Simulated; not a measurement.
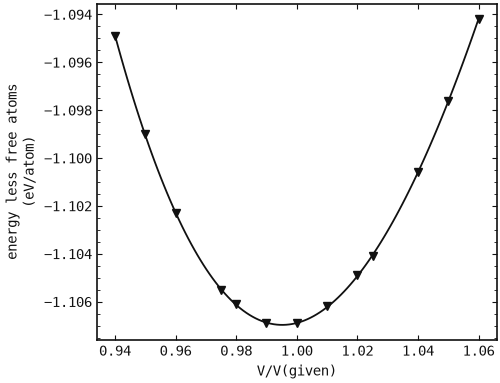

The figure shows the energy less free atoms against V/V(given).

How it was computed, with an electronic-structure code: periodic Kohn-Sham DFT of a crystal at fixed atoms, scaled to the stated factor times the given cell; pressure positive in compression, energy less spherical unpolarised free atoms. Level: PBE.

**For which of these solids was it computed?**
A. Cd, P6_3/mmc (No. 194), 21.6 Å³/atom
B. Hf, Fm-3m (No. 225), 21.9 Å³/atom
C. Zn, P6_3/mmc (No. 194), 15.2 Å³/atom

C, Zn: energy less free atoms from −1.1069 eV/atom to −1.0942 eV/atom, V0 15.14 Å³/atom, B0 73.4 GPa. The others give: Hf, energy less free atoms from −7.2546 eV/atom to −7.1907 eV/atom, V0 22.55 Å³/atom, B0 104 GPa; Cd, energy less free atoms from −0.7212 eV/atom to −0.6896 eV/atom.

For Cd, limits of the calculation: the volumes run don't bracket the minimum of the energy, so any equilibrium value is extrapolated; the atomic fractions, and in a volume scan the shape, are frozen while scaling, which makes layered, chain and framework solids too stiff.

For Hf, limits of the calculation: no spin-orbit coupling on heavy atoms.

For Zn, limits of the calculation: the atomic fractions, and in a volume scan the shape, are frozen while scaling, which makes layered, chain and framework solids too stiff.

Timing: 25 timed runs behind this needed 12 to 58 s of wall time each (median 47 s), on one thread of Arm Neoverse V1 or Arm Neoverse V2. Launch command: `dft run input.yaml --threads 1 --pin off --max-ram 3072MiB --backend cpu --events-out ev --progress --plain --runs-dir out`. The hosts were shared, so the times are rough. The program was a development build.
